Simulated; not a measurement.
A series of calculations on CrO2

Part 1: Relaxation

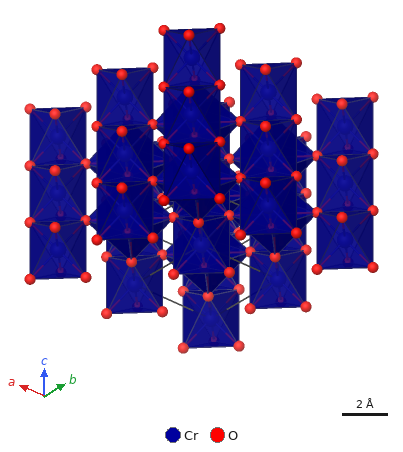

Starting structure of crystalline CrO₂ (set up in P4_2/mnm). The picture is a polyhedral view of the cell of the calculation, repeated 2 × 2 × 2 with one cell outlined, seen from a free direction.

Case: volume × 1.10, shape and atoms relaxed.

Computed with DFT PBE, scalar-relativistic, plane waves, PAW.

The input:
```yaml
crystal:
  lattice:
    - [4.6049768793, 0.0, 0.0]
    - [0.0, 4.6049768793, 0.0]
    - [0.0, 0.0, 2.9928447178]
  atoms:
    - { symbol: Cr, position: [0.0, 0.0, 0.0], spin: 1.92 }
    - { symbol: Cr, position: [0.5, 0.5, 0.5], spin: 1.92 }
    - { symbol: O, position: [0.3056657781, 0.3056657781, 0.0] }
    - { symbol: O, position: [0.1943342219, 0.8056657781, 0.5] }
    - { symbol: O, position: [0.6943342219, 0.6943342219, 0.0] }
    - { symbol: O, position: [0.8056657781, 0.1943342219, 0.5] }
basis:
  ecutwfc: 420
kpoints:
  mp_grid: { grid: [8, 8, 12] }
hamiltonian:
  xc: pbe
scf:
  occupations: { method: gaussian, width: 0.1 }
output:
  forces: true
  stress: true
  eigenvalues: true
  populations: true
magnetization:
  spin_polarized: true
relax:
  adjacent_minimum: "off"
  f_tol: 0.01
  max_steps: 30
  cell: { stress_tol: 0.1, fix: [volume] }
```

Command:
```bash
dft run input.yaml --threads 1 --pin off --max-ram 2560MiB --backend cpu --events-out ev --progress --plain --runs-dir out
```

### Where does the relaxation end?

The largest moves relative to the cell, 0.012 Å, are those of O3, O4, O5 and O6. O6 goes along [1 −1 0]. Cr stays in place. The drawn cell changes at constant volume: a = b 4.605 → 4.621 Å (+0.3 %), c 2.993 → 2.972 Å (−0.7 %). Among the contacts that change: Cr1–O3 1.991 → 2.010 Å, Cr1–O4 1.960 → 1.947 Å. The space group stays P4_2/mnm (No. 136). Over 3 accepted moves (4 points after the start) the energy falls by 1.0 meV per atom. The largest force component goes from 0.095 to 0.00078 eV/Å. Pressure: −17.72 GPa at the start and −16.84 GPa at the end. The SCF was repeated once at an unchanged geometry on a basis and grid sized afresh for the cell, which shifted the energy by less than 0.05 meV per atom at most.

Part 2: Relaxation

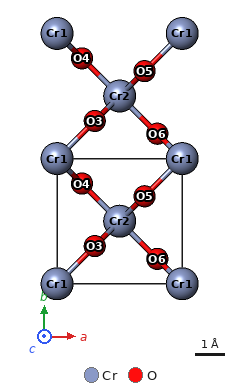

This is the input geometry for a relaxation of a crystal of CrO2 (set up in P4_2/mnm). Style: ball-and-stick. Shown: the cell of the calculation, repeated 1 × 2 × 1 with one cell outlined, along the c axis.

All numbers below come from an electronic-structure code, DFT PBE, scalar-relativistic, plane waves, PAW.

The input:
```yaml
crystal:
  lattice:
    - [4.421, 0.0, 0.0]
    - [0.0, 4.421, 0.0]
    - [0.0, 0.0, 2.917]
  atoms:
    - { symbol: Cr, position: [0.0, 0.0, 0.0], spin: 1.9 }
    - { symbol: Cr, position: [0.5, 0.5, 0.5], spin: 1.9 }
    - { symbol: O, position: [0.301, 0.301, 0.0] }
    - { symbol: O, position: [0.199, 0.801, 0.5] }
    - { symbol: O, position: [0.699, 0.699, 0.0] }
    - { symbol: O, position: [0.801, 0.199, 0.5] }
basis:
  ecutwfc: 420
kpoints:
  mp_grid: { grid: [8, 8, 12] }
hamiltonian:
  xc: pbe
scf:
  occupations: { method: gaussian, width: 0.1 }
output:
  forces: true
  stress: true
  eigenvalues: true
  populations: true
  write_density: true
  write_potential: true
  elf: true
  volumetric_format: npy
magnetization:
  spin_polarized: true
relax:
  adjacent_minimum: "off"
  f_tol: 0.005
  max_steps: 80
  cell: { stress_tol: 0.05 }
```

Run as
```bash
dft run input.yaml --threads 1 --pin off --max-ram 2560MiB --backend cpu --events-out ev --progress --plain --runs-dir out
```

Predict the outcome.

After 5 accepted moves (7 points after the start) the energy has fallen by 2.4 meV per atom. Largest force component: 0.2 eV/Å at the start, under 0.0001 eV/Å at the end. Pressure: 2.37 GPa at the start and 0.01 GPa at the end. The SCF was repeated twice at an unchanged geometry on a basis and grid sized afresh for the cell, which shifted the energy by 0.7 meV per atom at most. The largest moves relative to the cell, 0.016 Å, are those of O3, O4, O5 and O6. O5 goes along [−1 −1 0]. Cr stays in place. The drawn cell changes as follows: a = b 4.421 → 4.444 Å (+0.5 %), c 2.917 → 2.921 Å (+0.1 %); the volume changes by +1.2 %. Near-neighbour distances that change, for instance: Cr1–O3 1.882 → 1.908 Å, Cr1–O4 1.917 → 1.912 Å. The space group stays P4_2/mnm (No. 136). Cost: 2.7 min on 1 thread of Intel(R) Xeon(R) Platinum 8488C (Sapphire Rapids), with other jobs on the host, peak memory 0.63 GiB.

History of the run:

| step | E − E(0), meV/atom | largest force component, eV/Å | pressure, GPa | volume, Å³/atom | note |
| --- | --- | --- | --- | --- | --- |
| 0 | 0.00 | 0.1958 | 2.37 | 9.502 |  |
| 1 | -1.03 | 0.1312 | 0.96 | 9.557 |  |
| 2 | -1.63 | 0.0316 | -0.15 | 9.610 |  |
| 3 | -1.73 | 0.0015 | 0.03 | 9.610 |  |
| 4 | -1.72 | 0.0005 | 0.01 | 9.611 |  |
| 5 | -2.39 | 0.0006 | 0.13 | 9.611 | same geometry, new basis |
| 6 | -2.37 | 0.0000 | 0.01 | 9.616 |  |
| 7 | -2.40 | 0.0000 | 0.01 | 9.616 | same geometry, new basis |

Part 3: A change

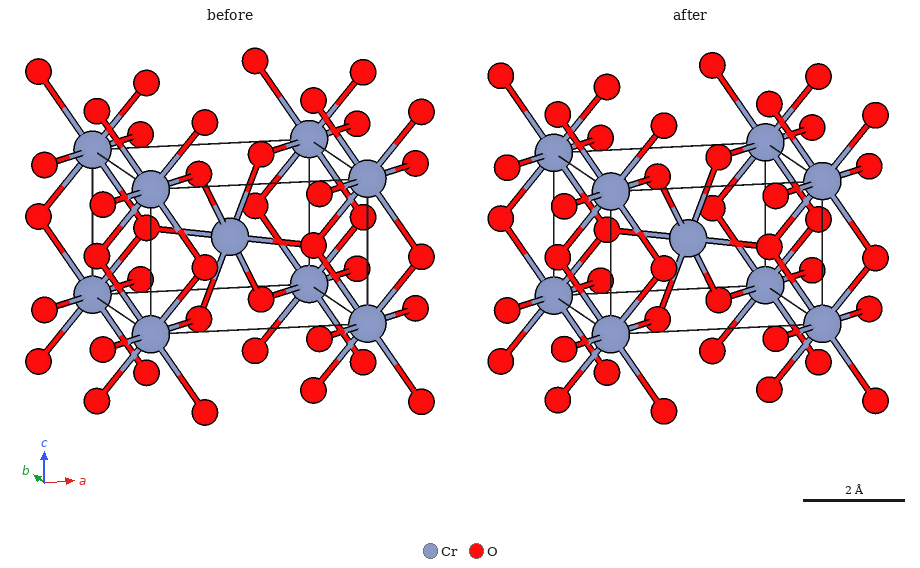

Left: crystalline CrO₂ (set up in P4_2/mnm). Right: the same structure after one change, at the same scale. A ball-and-stick model of the cell of the calculation, seen slightly off an axis.

Computed with DFT PBE, scalar-relativistic, plane waves, PAW. (plane-wave cutoff 420 eV; k-point mesh 8 × 8 × 12; occupations gaussian; smearing width 0.1 eV; collinear spin)

Q: What distinguishes the right structure from the left one?

A: The volume is changed by −6.0 %. The cell's shape and the atoms are relaxed at that volume.

Q: How do the computed properties respond?

A: Energy change: +28.3 meV per atom. The pressure goes from 0.0 to 16.6 GPa. The absolute magnetisation per cell goes from 4.65 to 4.46 μB (net moment 4.00 and 4.00 μB). The drawn cell changes as follows: a = b 4.444 → 4.341 Å (−2.3 %), c 2.921 → 2.878 Å (−1.5 %); the volume changes by −6.0 %. The largest moves relative to the cell, 0.007 Å, are those of O atoms. Cr stays in place. Some distances before and after: Cr–O 1.911 → 1.857 to 1.882 Å. The space group stays P4_2/mnm (No. 136).
